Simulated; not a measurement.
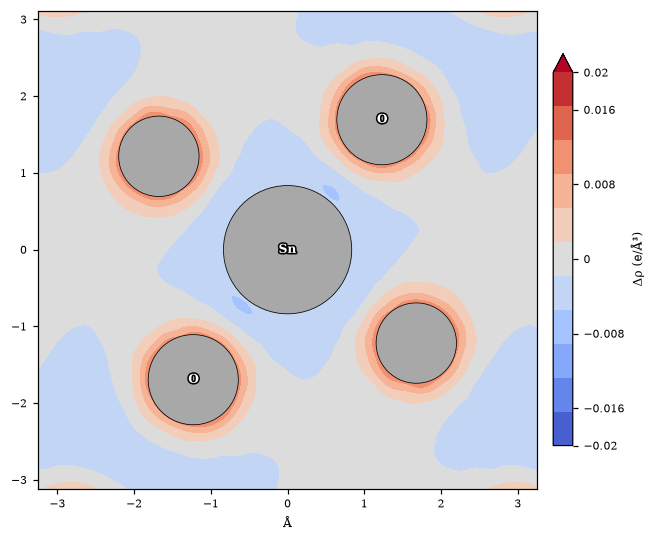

SnO2. Difference of the valence pseudo-densities of two functionals at the same geometry, on the (010) plane of the calculation cell: one of PBE and PBEsol less the other.

Space group P4₂/mnm; a structure taken from a database or generated by program, which may or may not match a known phase.

Both computed with an electronic-structure code (plane waves, PAW), on the same k-point mesh. Grey discs cover the atomic cores.

### Which was subtracted from which, and what does the map show?

It is PBE less PBEsol. Against PBEsol, PBE gives less density around Sn (−0.004 e/Å³ on average at 1.0 Å from the nucleus) and a change of −0.005 e/Å³ at the midpoint of Sn–O.

Time and hardware: of two timed runs behind this (inputs of 12 atoms), the shorter needed 2.5 min of wall time and the longer 3.2 min, on one thread of Arm Neoverse V2. The hosts were shared, and the program was a development build.
